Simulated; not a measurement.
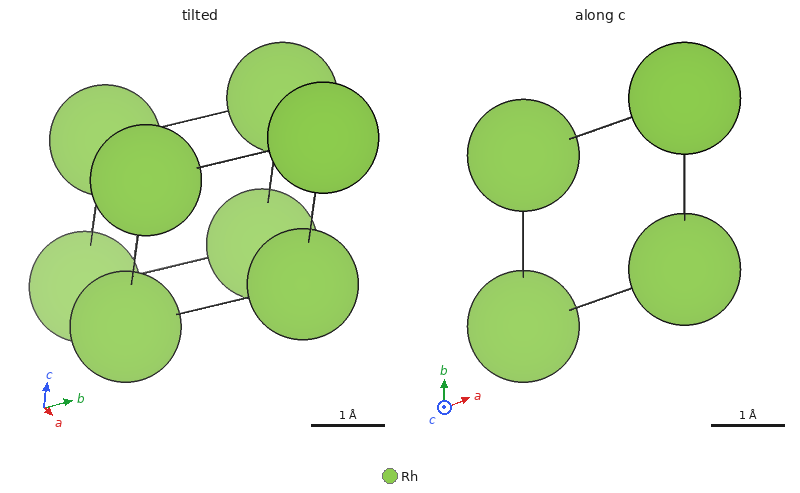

We look at a spheres-only model of the crystal slightly off an axis and along the c axis. The simulation cell is outlined; an atom on or near a face, edge or corner is repeated at each equivalent position.

Input deck:
```yaml
crystal:
  lattice:
    - [0.0, 1.9149654115, 1.9149654115]
    - [1.9149654115, 0.0, 1.9149654115]
    - [1.9149654115, 1.9149654115, 0.0]
  atoms:
    - { symbol: Rh, position: [0.0, 0.0, 0.0] }
basis:
  ecutwfc: 420
kpoints:
  mp_grid: { grid: [30, 30, 30] }
hamiltonian:
  xc: pbe
scf:
  occupations: { method: gaussian, width: 0.15 }
output:
  forces: true
  stress: true
  eigenvalues: true
  write_density: true
  write_potential: true
  elf: true
  volumetric_format: npy
```
Run as:
```sh
dft run input.yaml --threads 1 --pin off --max-ram 2560MiB --backend cpu --events-out ev --progress --plain --runs-dir out
```

Setup: unnamed code, DFT PBE, scalar-relativistic, plane waves, PAW; a 420 eV plane-wave basis, k-mesh 30×30×30, Gaussian smearing of 0.15 eV, no spin polarisation.

> Does it come out as a metal, or with a gap?

No gap: in this calculation bands cross the Fermi level.

> Under what pressure is the structure?

The computed pressure is 0.1 GPa, close to zero.

Its origin is a structure as deposited in the Crystallography Open Database. Earlier steps of the study may have refined or changed the cell and positions. An electronic-structure calculation with the program was run on it.

Cost: the PBE single point behind this took 10 s on one thread of Arm Neoverse V1, with a peak memory of 0.4 GiB. The host was shared with other jobs. The program was a development build.
